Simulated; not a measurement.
Run report: Zr$_{9}$S$_{16}$, nudged elastic band (part 3 of 3)

The same run, continued: Zr$_{9}$S$_{16}$ (defect cell, 25 atoms in the cell); DFT PBE, scalar-relativistic, plane waves, PAW, no spin polarisation; cutoff 420 eV, 2×2×2 k-mesh, Gaussian smearing of 0.02 eV. The structure derives from a Materials Project entry. It belongs to a series of runs on one base structure; here: climbing-image band for the jump of Zr by 3.69 A.

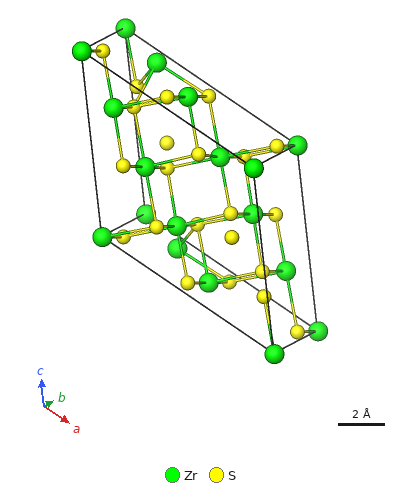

Fig. 1: The structure as given in the input (ball-and-stick view of the cell of the calculation, seen slightly off an axis). An atom can appear more than once, as a periodic image.

### Output, continued
```
  k-point 3: bands = ["-43.4699", "-42.9226", "-42.8932", "-42.8832", "-42.8638", "-42.8487", "-42.8008", "-42.6572", "-42.5941", "-21.6235", "-21.4812", "-21.4553", "-21.0446", "-21.0263", "-21.0072", "-20.9687", "-20.9567", "-20.9474", "-20.9345", "-20.9264", "-20.9034", "-20.8988", "-20.8901", "-20.8752", "-20.8670", "-20.8603", "-20.8452", "-20.8298", "-20.8077", "-20.7932", "-20.7562", "-20.7118", "-20.7035", "-20.6542", "-20.6034", "-20.5855", "-6.7108", "-6.4023", "-6.2808", "-6.0051", "-5.7665", "-5.7002", "-5.6605", "-5.5996", "-5.5352", "-5.4647", "-5.4367", "-5.4027", "-5.3433", "-5.2960", "-5.2358", "-5.1812", "1.3771", "1.7373", "1.7830", "1.8837", "2.0947", "2.2028", "2.3403", "2.4233", "2.5373", "2.5928", "2.6587", "2.7099", "2.7824", "2.8473", "2.9076", "2.9328", "3.0990", "3.1470", "3.1572", "3.2247", "3.2722", "3.4002", "3.4758", "3.5209", "3.5896", "3.6139", "3.6891", "3.7340", "3.8562", "3.8662", "3.9212", "3.9405", "4.0714", "4.1405", "4.2107", "4.2879", "4.4260", "4.4692", "4.5651", "4.5978", "4.6590", "4.7301", "4.8927", "5.0094", "5.1147", "5.1489", "5.2112", "5.4172", "6.8323", "6.9088", "7.2778", "7.4226", "7.5632", "7.6951", "7.7382", "7.8673", "7.9196", "8.0019", "8.0510", "8.1488", "8.2311", "8.3464", "8.4247", "8.5379", "8.6802", "8.9065", "9.0351", "9.1278", "9.1946", "9.2406", "9.3221", "9.4047", "9.4564", "9.5012", "9.5497"]
this run last wrote the band of iteration 12 to [file]
--- NEB band (5 images, 12 band iterations, 380 SCF iterations) ---
  forward barrier  = 1.091434 eV
  backward barrier = 1.091434 eV
  lagrangian_above_aufbau_ev (what the smearing adds, to first order; not taken off the barriers): saddle image -0.000994 eV, end points -0.003493 and -0.003493 eV
  climbing image's point = of an order that was not read
  energies are F+E_penalty+E_count in eV, relative to image 0
  image     s (Å)  Δ vs image 0  max|band force component| (eV/Å)
      0    0.0000      0.000000                                 —
      1    1.2461      1.074119                          2.543e-2
      2    2.4924     -0.127192                          2.058e-2
  *   3    3.7385      1.091434                          3.827e-2
      4    5.0645      0.000000                                 —
  climbing-image geometry (image 3):
  cell:  # Å, volume = 635.8533 Å³
    - [-1.0e-10, -6.3829682949, 6.757906724]
    - [-1.0e-10, -6.3829682949, -6.757906724]
    - [7.3704169266, 6.3829682948, 0.0]
  atoms:
    - { symbol: Zr, position: [0.8678147454119081, 0.8799787074007532, 0.2435407026306531] }
    - { symbol: Zr, position: [0.49409173681999774, 0.4979247182018752, 0.998839994622682] }
    - { symbol: Zr, position: [0.7552557376298547, 0.7350164794278761, 0.49973583400895993] }
    - { symbol: Zr, position: [0.38245044169796877, 0.37428497616477, 0.25028782766759805] }
    - { symbol: Zr, position: [-0.015794586548008215, 0.0018795898691641253, -0.012042348630556896] }
    - { symbol: Zr, position: [0.6101260297958363, 0.6297842189707165, 0.7488282211006159] }
    - { symbol: Zr, position: [0.2487846023792255, 0.25431726796400556, 0.5040112540493537] }
    - { symbol: Zr, position: [0.13664137798858425, 0.11692065517739299, 0.7543041307675796] }
    - { symbol: S, position: [0.3014703317398929, 0.5216435157420275, 0.49498329368853183] }
    - { symbol: S, position: [0.9328352376688047, 0.15406953817526042, 0.25156538390636346] }
    - { symbol: S, position: [0.18174012067278852, 0.39468431415870964, 0.7508295341260955] }
    - { symbol: S, position: [0.8162902173909777, 0.034934715622735535, 0.5201998003889835] }
    - { symbol: S, position: [0.41920366737267867, 0.6485739072225445, 0.2583438935285291] }
    - { symbol: S, position: [0.062165092294369395, 0.2715572165605326, -0.0035080480171637276] }
    - { symbol: S, position: [0.6698376550723734, 0.9035522340648675, 0.7330468347832789] }
    - { symbol: S, position: [0.5462336835941094, 0.7870558649737552, 0.014636206636740945] }
    - { symbol: S, position: [0.811485952780774, 0.6050884978554995, 0.24667848034162804] }
    - { symbol: S, position: [0.44743389677491857, 0.22035933416169223, 1.0009011634340097] }
    - { symbol: S, position: [0.6923781519357932, 0.47310008691067934, 0.5139547090740382] }
    - { symbol: S, position: [0.3140512363076615, 0.08961328035853657, 0.23972972166086046] }
    - { symbol: S, position: [0.9279998893509946, 0.7294831614938793, -0.003599784586680749] }
    - { symbol: S, position: [0.5652001688474261, 0.3502579026308023, 0.7490057483929631] }
    - { symbol: S, position: [0.1925591860258214, 0.9707893003586645, 0.490277184334871] }
    - { symbol: S, position: [0.06782852679833623, 0.843540243611433, 0.7575408524206955] }
    - { symbol: Zr, position: [0.5080972128969117, 0.9491873400218258, 0.37296349356937086] }
```

### The last band as extended XYZ (Å, eV, eV/Å)
```
25
Lattice="-0.0000 -6.3830 6.7579 -0.0000 -6.3830 -6.7579 7.3704 6.3830 0.0000" Properties=species:S:1:pos:R:3:forces:R:3 image=0 energy=-52126.21855
Zr    1.9149   -9.5741   -0.0013   -0.0066   0.0003   0.0013
Zr    7.3705    0.0115   -0.0677   -0.0014  -0.0070  -0.0024
Zr    3.6851   -6.3831   -0.0001    0.0019   0.0011   0.0000
Zr    1.7982   -3.1917   -0.0004   -0.0080  -0.0009   0.0021
Zr    0.0001   -0.0099    0.0660   -0.0002   0.0037   0.0058
Zr    5.4554   -3.1916   -0.0003    0.0067   0.0006   0.0008
Zr    3.6851    0.0000    0.0001   -0.0001  -0.0001  -0.0007
Zr    5.5724    3.1928    0.0003    0.0082  -0.0013   0.0006
S     3.6680   -2.1225   -1.4348   -0.0042   0.0020   0.0037
S     1.8214   -5.3281    5.3426   -0.0004  -0.0012  -0.0002
S     5.5568    1.0598   -1.6460   -0.0056  -0.0018   0.0072
S     3.7021   -2.1228    5.3229    0.0035   0.0027   0.0030
S     1.8136   -5.3236   -1.6459    0.0051  -0.0022   0.0057
S    -0.0002   -2.1056   -1.4521    0.0002   0.0102  -0.0065
S     5.5490   -5.3276   -1.4152    0.0001  -0.0018  -0.0004
S     0.0005   -8.4738   -1.6304    0.0002   0.0106  -0.0110
S     1.8214   -7.4385    1.4140   -0.0023   0.0041   0.0001
S     7.3707    2.1062    1.4520    0.0003  -0.0100   0.0045
S     3.6686   -4.2598    1.4341   -0.0044  -0.0012  -0.0040
S     1.8134   -1.0580    1.6449    0.0058  -0.0007  -0.0062
S    -0.0006  -10.6747    1.6288    0.0009  -0.0080   0.0108
S     5.5492   -1.0551    1.4138    0.0024   0.0039   0.0003
S     3.7023   -4.2599   -5.3241    0.0031  -0.0008  -0.0040
S     5.5573   -1.0577   -5.1128   -0.0069  -0.0013  -0.0067
Zr   -0.0005   -6.3825   -3.3772    0.0018  -0.0006  -0.0038
25
Lattice="-0.0000 -6.3830 6.7579 -0.0000 -6.3830 -6.7579 7.3704 6.3830 0.0000" Properties=species:S:1:pos:R:3:forces:R:3 image=1 energy=-52125.14443
Zr    1.8967   -9.6041   -0.0445    0.0406   0.0057  -0.0346
Zr    7.3734    0.0647    0.1505    0.0060  -0.0082  -0.0023
Zr    3.7022   -6.3412   -0.0289    0.0254  -0.0139   0.0154
Zr    1.8423   -3.2386    0.0473   -0.0090   0.0219   0.0008
Zr   -0.0334    0.0097   -0.0683    0.0359  -0.0203   0.0539
Zr    5.4922   -3.1865    0.1345    0.0008  -0.0173  -0.0320
Zr    3.7719    0.0070   -0.1220   -0.0066  -0.0048   0.0166
Zr    5.5326    3.2614   -0.1334    0.0269  -0.0334   0.0099
S     3.7110   -2.1517   -1.4197    0.0155  -0.0162   0.0071
S     1.8397   -5.3152    5.2653    0.0112  -0.0153  -0.0030
S     5.6711    1.0033   -1.5819    0.0107  -0.0009  -0.0179
S     3.5992   -2.0577    5.1621    0.0211   0.0024   0.0338
S     1.7825   -5.1856   -1.5589    0.0019  -0.0225  -0.0045
S     0.0346   -2.1020   -1.4988    0.0166  -0.0079   0.0075
S     5.5124   -5.2606   -1.4524    0.0067  -0.0101   0.0116
S    -0.1273   -8.4988   -1.4690    0.0124   0.0119  -0.0252
S     1.8708   -7.4585    1.4056    0.0074  -0.0114  -0.0028
S     7.2735    2.2283    1.4821    0.0203  -0.0198  -0.0024
S     3.6790   -4.2541    1.5333    0.0142  -0.0075  -0.0083
S     1.9056   -1.0458    1.5121    0.0086   0.0063   0.0350
S     0.0629  -10.6915    1.5048    0.0189  -0.0178   0.0243
S     5.4670   -0.9799    1.5162    0.0277  -0.0125  -0.0087
S     3.7212   -4.2301   -5.4054   -0.0010  -0.0084   0.0012
S     5.5528   -1.0521   -5.3047    0.0228   0.0013   0.0508
Zr    0.8626   -6.8908   -3.0145   -0.3350   0.1989  -0.1259
25
Lattice="-0.0000 -6.3830 6.7579 -0.0000 -6.3830 -6.7579 7.3704 6.3830 0.0000" Properties=species:S:1:pos:R:3:forces:R:3 image=2 energy=-52126.34574
Zr    1.8449   -9.6003    0.1286   -0.0081   0.0152   0.0188
Zr    7.3993    0.0744   -0.0596   -0.0009   0.0080  -0.0149
Zr    3.6560   -6.3104   -0.0738   -0.0006   0.0034  -0.0054
Zr    1.8455   -3.3314   -0.0249   -0.0170   0.0043  -0.0070
Zr   -0.0787    0.0395   -0.0739    0.0054   0.0014   0.0032
Zr    5.4515   -3.1180    0.0198   -0.0010  -0.0083  -0.0077
Zr    3.7708    0.0408   -0.0733   -0.0247   0.0068   0.0062
Zr    5.6038    3.2675   -0.0188    0.0038   0.0008   0.0279
S     3.6839   -2.0767   -1.4634   -0.0005  -0.0044   0.0016
S     1.8473   -5.2780    5.3460   -0.0071  -0.0208  -0.0053
S     5.5442    1.1128   -1.5088    0.0003  -0.0016   0.0121
S     3.6632   -2.1441    5.1952    0.0027  -0.0008   0.0027
S     1.8367   -5.2263   -1.6432    0.0093  -0.0042   0.0003
S     0.0155   -2.0710   -1.4766   -0.0027   0.0004  -0.0028
S     5.5192   -5.2583   -1.4975   -0.0196  -0.0025  -0.0081
S     0.0020   -8.5319   -1.5389    0.0168   0.0071  -0.0099
S     1.8466   -7.3771    1.4032   -0.0009  -0.0106   0.0034
S     7.3318    2.1893    1.4694   -0.0065  -0.0002  -0.0004
S     3.7143   -4.2073    1.4802    0.0110   0.0069  -0.0037
S     1.8445   -1.0311    1.4943   -0.0048   0.0038  -0.0133
S    -0.0339  -10.5753    1.4451   -0.0008  -0.0003  -0.0081
S     5.5147   -0.9771    1.4510   -0.0007   0.0020  -0.0068
S     3.7322   -4.1851   -5.3257    0.0008  -0.0023   0.0004
S     5.5412   -0.9860   -5.3261   -0.0057  -0.0001   0.0028
Zr    1.8213   -7.4093   -2.7167    0.0517  -0.0042   0.0138
25
Lattice="-0.0000 -6.3830 6.7579 -0.0000 -6.3830 -6.7579 7.3704 6.3830 0.0000" Properties=species:S:1:pos:R:3:forces:R:3 image=3 energy=-52125.12711
Zr    1.7950   -9.6016   -0.0822   -0.0118   0.0013   0.0184
Zr    7.3619    0.0436   -0.0259   -0.0110  -0.0111  -0.0140
Zr    3.6833   -6.3226    0.1368    0.0065   0.0082   0.0040
Zr    1.8447   -3.2326    0.0552    0.0023  -0.0107  -0.0124
Zr   -0.0888    0.0120   -0.1194   -0.0021  -0.0143  -0.0034
Zr    5.5192   -3.1346   -0.1328   -0.0068   0.0166  -0.0116
Zr    3.7148    0.0058   -0.0374    0.0110  -0.0172   0.0368
Zr    5.5595    3.1962    0.1333    0.0085  -0.0051   0.0004
S     3.6482   -2.0944   -1.4879    0.0064  -0.0146   0.0023
S     1.8541   -5.3319    5.2628   -0.0162   0.0080  -0.0017
S     5.5339    1.1132   -1.4391    0.0210  -0.0009   0.0001
S     3.8341   -2.1129    5.2803   -0.0062  -0.0018  -0.0112
S     1.9041   -5.1666   -1.5501    0.0126  -0.0086  -0.0083
S    -0.0259   -2.1525   -1.4151   -0.0054  -0.0047   0.0075
S     5.4029   -5.3639   -1.5794   -0.0189  -0.0067   0.0069
S     0.1079   -8.4169   -1.6275   -0.0011  -0.0018   0.0037
S     1.8181   -7.4674    1.3948    0.0032  -0.0018   0.0003
S     7.3771    2.1262    1.5345   -0.0117   0.0151  -0.0039
S     3.7881   -4.1587    1.4819    0.0055   0.0004  -0.0028
S     1.7669   -1.0464    1.5167    0.0011   0.0191  -0.0067
S    -0.0265  -10.6026    1.3416    0.0299   0.0026  -0.0013
S     5.5205   -1.0625    1.4526   -0.0077   0.0145   0.0000
S     3.6135   -4.2962   -5.2592   -0.0020   0.0139  -0.0161
S     5.5834   -0.9819   -5.2422   -0.0021   0.0009  -0.0019
Zr    2.7489   -6.9212   -2.9808   -0.0052  -0.0014   0.0148
25
Lattice="-0.0000 -6.3830 6.7579 -0.0000 -6.3830 -6.7579 7.3704 6.3830 0.0000" Properties=species:S:1:pos:R:3:forces:R:3 image=4 energy=-52126.21855
Zr    1.7702   -9.5745   -0.0003    0.0067   0.0006   0.0008
Zr    7.3703    0.0000    0.0001   -0.0001  -0.0001  -0.0007
Zr    3.6853   -6.3714   -0.0677   -0.0014  -0.0070  -0.0024
Zr    1.8872   -3.1902    0.0003    0.0082  -0.0013   0.0006
Zr   -0.0001   -0.0002   -0.0001    0.0019   0.0011   0.0000
Zr    5.4834   -3.1917   -0.0004   -0.0080  -0.0009   0.0021
Zr    3.6853   -0.0099    0.0660   -0.0002   0.0037   0.0058
Zr    5.6001    3.1918   -0.0013   -0.0066   0.0003   0.0013
S     3.6850   -2.1056   -1.4521    0.0002   0.0102  -0.0065
S     1.8638   -5.3276    5.3427    0.0001  -0.0018  -0.0004
S     5.5066    1.0549   -1.4153   -0.0004  -0.0012  -0.0002
S     3.6857   -2.0908    5.1275    0.0002   0.0106  -0.0110
S     1.8716   -5.3232   -1.6460   -0.0056  -0.0018   0.0072
S     0.0169   -2.1228   -1.4350    0.0035   0.0027   0.0030
S     5.4988   -5.3236   -1.6459    0.0051  -0.0022   0.0057
S    -0.0172   -8.5055   -1.4348   -0.0042   0.0020   0.0037
S     1.8640   -7.4380    1.4138    0.0024   0.0039   0.0003
S     7.3875    2.1231    1.4338    0.0031  -0.0008  -0.0040
S     3.6855   -4.2768    1.4520    0.0003  -0.0100   0.0045
S     1.8721   -1.0577    1.6451   -0.0069  -0.0013  -0.0067
S    -0.0166  -10.6428    1.4341   -0.0044  -0.0012  -0.0040
S     5.4986   -1.0580    1.6449    0.0058  -0.0007  -0.0062
S     3.6846   -4.2918   -5.1291    0.0009  -0.0080   0.0108
S     5.5066   -1.0556   -5.3439   -0.0023   0.0041   0.0001
Zr    3.6847   -6.3825   -3.3772    0.0018  -0.0006  -0.0038
```

The PBE path search behind this (25 atoms in its input) needed 3.4 min (wall time) on 4 threads of AMD EPYC 9R45 (Zen 5), with a peak memory of 2.8 GiB. Command: `dft run input.yaml --threads 4 --pin off --max-ram 10240MiB --backend cpu --events-out ev --progress --plain --runs-dir out`. The host was shared, and the program was a development build.
